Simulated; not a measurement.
```yaml
crystal:
  lattice:
    - [4.04926, -4.04926, 5.72603]
    - [0.00000, 8.09853, 0.00000]
    - [-8.09853, 0.00000, 5.72603]
  atoms:
    - { symbol: Al, position: [0.00000, 0.00000, 0.22984] }
    - { symbol: Al, position: [0.66667, 0.33333, 0.56317] }
    - { symbol: Al, position: [0.33333, 0.66667, 0.89650] }
    - { symbol: Al, position: [0.50000, 0.00000, 0.25000] }
    - { symbol: Al, position: [0.16667, 0.33333, 0.58333] }
    - { symbol: Al, position: [0.83333, 0.66667, 0.91667] }
    - { symbol: Al, position: [0.00000, 0.50000, 0.25000] }
    - { symbol: Al, position: [0.66667, 0.83333, 0.58333] }
    - { symbol: Al, position: [0.33333, 0.16667, 0.91667] }
    - { symbol: Al, position: [0.50000, 0.50000, 0.25000] }
    - { symbol: Al, position: [0.16667, 0.83333, 0.58333] }
    - { symbol: Al, position: [0.83333, 0.16667, 0.91667] }
    - { symbol: Al, position: [0.16667, 0.83333, 0.08333] }
    - { symbol: Al, position: [0.83333, 0.16667, 0.41667] }
    - { symbol: Al, position: [0.50000, 0.50000, 0.75000] }
    - { symbol: Al, position: [0.66667, 0.83333, 0.08333] }
    - { symbol: Al, position: [0.33333, 0.16667, 0.41667] }
    - { symbol: Al, position: [0.00000, 0.50000, 0.75000] }
    - { symbol: Al, position: [0.16667, 0.33333, 0.08333] }
    - { symbol: Al, position: [0.83333, 0.66667, 0.41667] }
    - { symbol: Al, position: [0.50000, 0.00000, 0.75000] }
    - { symbol: Al, position: [0.66667, 0.33333, 0.08333] }
    - { symbol: Al, position: [0.33333, 0.66667, 0.41667] }
    - { symbol: Al, position: [0.00000, 0.00000, 0.75000] }
    - { symbol: Cu, position: [0.00000, 0.00000, 0.00000] }
    - { symbol: Cu, position: [0.66667, 0.33333, 0.33333] }
    - { symbol: Cu, position: [0.33333, 0.66667, 0.66667] }
    - { symbol: Cu, position: [0.50000, 0.00000, 0.00000] }
    - { symbol: Cu, position: [0.16667, 0.33333, 0.33333] }
    - { symbol: Cu, position: [0.83333, 0.66667, 0.66667] }
    - { symbol: Cu, position: [0.00000, 0.50000, 0.00000] }
    - { symbol: Cu, position: [0.66667, 0.83333, 0.33333] }
    - { symbol: Cu, position: [0.33333, 0.16667, 0.66667] }
    - { symbol: Cu, position: [0.50000, 0.50000, 0.00000] }
    - { symbol: Cu, position: [0.16667, 0.83333, 0.33333] }
    - { symbol: Cu, position: [0.83333, 0.16667, 0.66667] }
```

Space group R3m (the run itself found Cm); a structure from a database of computed crystals, not necessarily the ambient phase; changed on purpose from its base cell (atom 1 (Al) moved +0.200 A towards its neighbour atom 9 (Cu) at 2.480 A); not relaxed (largest force 1.7 eV/Å); computed without spin polarisation.

The calculation used DFT PBEsol, scalar-relativistic, plane waves, PAW.

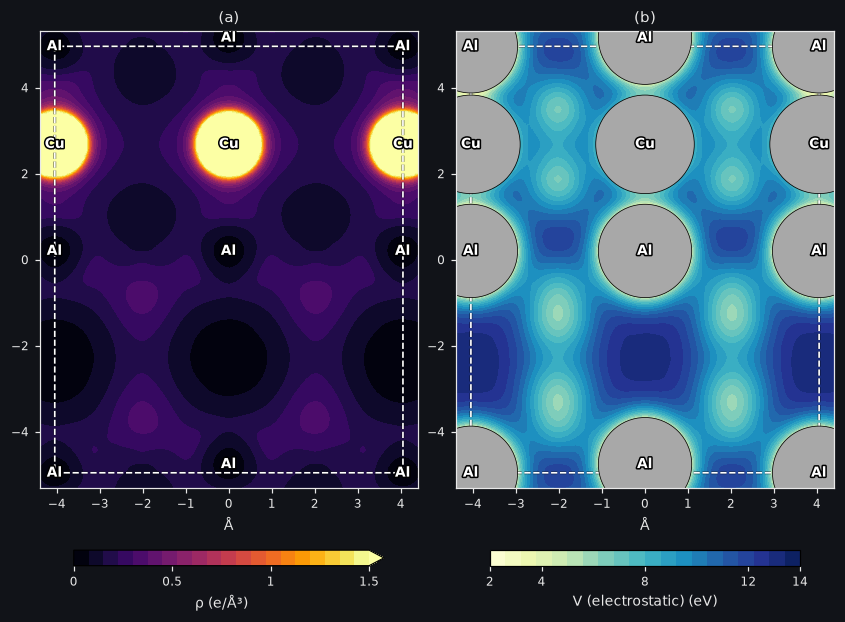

Al2Cu. (a) valence pseudo-density; (b) electrostatic potential (local pseudopotential plus Hartree) felt by an electron on the (010) plane of the conventional cell. Grey discs cover the atomic cores in the potential map.

The density is the valence pseudo-density of a PAW calculation; it isn't the true density close to the nuclei.

Describe what can be read from this map.

The plane passes through Al and Cu nuclei. Al–Cu (2.28 Å): ρ at the midpoint is about 0.43 e/Å³. Al–Cu (2.48 Å): ρ is about 0.32 e/Å³ halfway. Between the atoms the lowest density in this plane is 0.008 e/Å³. Outside the cores the potential energy rises away from the atoms and is highest about 2.4 Å from the nearest atoms; its zero is arbitrary.

Metal or insulator at this level of theory?

It is metallic or semimetallic at this level of theory: no gap opens.

The PBEsol single point behind this (12 atoms in its input) took 74 s of wall time on one thread of AMD EPYC 9R45 (Zen 5), with a peak memory of 1.3 GiB. The command was `dft run input.yaml --threads 1 --pin off --max-ram 2560MiB --backend cpu --events-out ev --progress --plain --runs-dir out`. The host was shared with other jobs. The program was a development build.
